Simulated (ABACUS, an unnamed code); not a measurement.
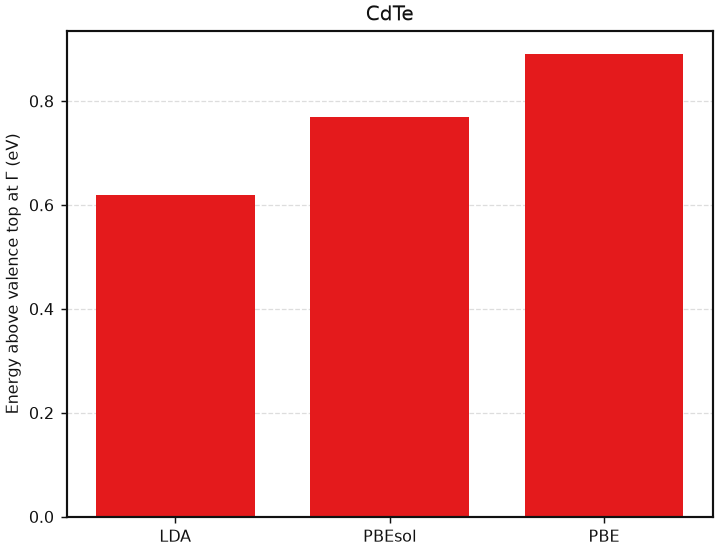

Lowest conduction level at Γ, counted from the valence-band top at Γ, by several methods on one cell of wurtzite CdTe, space group P6_3mc, 4 atoms in the cell, volume scaled by a factor 0.94; a = 4.539 Å, c = 7.447 Å (hexagonal axes). All runs are without spin-orbit coupling and carry no moments. The cell is at 4 GPa in PBE.

| method | program | Γ (eV) |
| --- | --- | --- |
| LDA | unnamed-code LAPW | 0.62 |
| PBEsol | ABACUS | 0.77 |
| PBE | unnamed-code LAPW | 0.89 |

Question: Estimate the r2SCAN values. It was run as: r2SCAN, SG15 ONCV 1.2 PBE, 4×4×3 k mesh, 1619 eV cutoff, Fermi-Dirac smearing of 0.05 eV (ABACUS).

Answer: A meta-GGA of this kind opens the gap over the LDA and GGA values shown, the highest of which is 0.89 eV (PBE) at Γ. r2SCAN gives 1.17 eV at Γ, which is +0.28 eV from PBE at Γ.

Question: How do the methods rank at Γ?

Answer: From low to high: LDA 0.62, PBEsol 0.77, PBE 0.89, r2SCAN 1.17 eV.

Settings. LDA: all-electron LAPW, 7×7×4 k mesh, Fermi-Dirac smearing of 0.05 eV (unnamed code). PBEsol: PseudoDojo NC SR 0.4.1 PBEsol standard, 7×7×4 k mesh, 1401 eV cutoff, Fermi-Dirac smearing of 0.05 eV (ABACUS). PBE: all-electron LAPW, 7×7×4 k mesh, Fermi-Dirac smearing of 0.05 eV (unnamed code).

The runs come from different programs and meshes, which adds differences of its own. Spin-orbit coupling is left out, which matters for Te. LDA, GGA and most meta-GGA functionals understate gaps. The usual form of CdTe is zincblende. r2SCAN: the potentials were made for another functional.

Wall times with 4 atoms in the input: LDA single point in the unnamed code, 45 s on 2 threads; PBE single point in the unnamed code, 91 s on 2 threads. They ran on various AMD EPYC and Intel Xeon processors. The hosts were shared with other jobs. The unnamed code was a development build.
